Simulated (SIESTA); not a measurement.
System: Sn (space group I4/mmm).

Method: DFT in numerical atomic orbitals with pseudopotentials, no spin polarisation; energies at scaled volumes of the given cell, shape and fractions fixed, counted from the fit's minimum, third-order Birch-Murnaghan fit (SIESTA 5.4.2). All runs: no spin polarisation.

| setting | value |
| --- | --- |
| k mesh | 10×10×10 |
| occupations | Fermi–Dirac |
| smearing width | 0.05 eV |
| potentials | PseudoDojo 0.4 standard, converted to PSML, two zetas on semicore shells |

Describe the result: the energy against volume, with one curve for each functional. The cases: PBEsol; LDA.

The fitted equilibrium volumes, smallest first, are LDA 26.149, PBEsol 26.834 Å³/atom. The fitted bulk moduli, smallest first, are PBEsol 54.4, LDA 57.9 GPa.

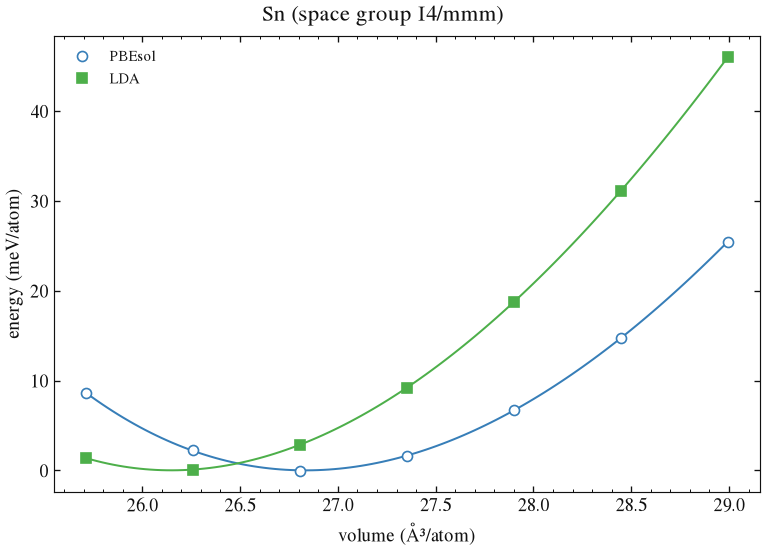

Limits of the calculation: mulliken charges mean little with such far-reaching orbitals; the atomic fractions, and in a volume scan the shape, are frozen while scaling, which makes layered, chain and framework solids too stiff.

Wall time of the runs: LDA single point (7 runs), 25 to 32 s each; PBEsol single point (7 runs), 28 to 33 s each; LDA equation of state, 3.3 min; PBEsol equation of state, 3.6 min. They ran on one thread of Arm Neoverse V1. This isn't a like-for-like benchmark. The hosts were shared, so the times are rough.
